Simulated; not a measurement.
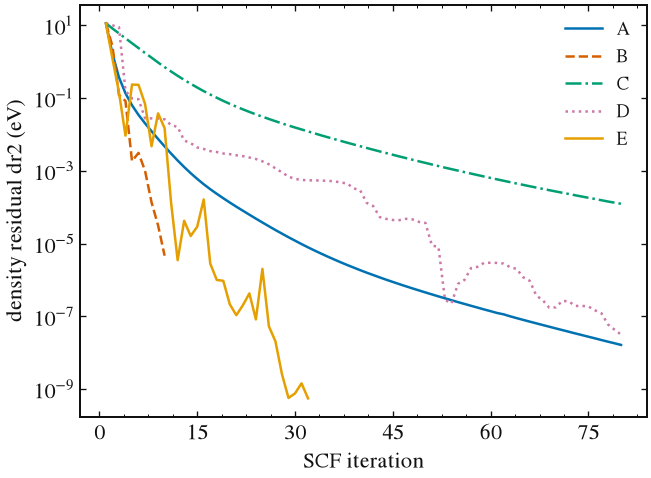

Convergence of one system under several settings.
The run: Cr (P6_3/mmc, 2 atoms in the cell), by DFT, PBE, PAW, plane waves, scalar-relativistic; cutoff 420 eV, 13×13×7 k-mesh, Fermi–Dirac smearing of 0.05 eV, collinear spins.

A: linear mixing, beta 0.2, no preconditioner
B: iteration limit 10
C: linear mixing, beta 0.05, no preconditioner
D: Anderson, beta 0.02, history 2, no preconditioner
E: Broyden, beta 0.4, magnetisation mixing 0.1

Which runs converged, and in how many iterations?

Answer. Run E converged in 32 iterations. Run A stopped unconverged after 80 (slow but unfinished convergence, held open by the on-site residual, which isn't drawn). Run B stopped unconverged after 10 (cut off while converging fast). Run C stopped unconverged after 80 (slow but unfinished convergence). Run D stopped unconverged after 80 (slow but unfinished convergence, held open by the on-site residual, which isn't drawn).

Time and hardware: 5 timed runs behind this (inputs of 2 atoms; 4 unconverged or failed) lasted 2.3 to 12 s of wall time each (median 9.5 s), on 2 threads of Arm Neoverse V2. The hosts were shared, so the times are rough. The program was a development build.
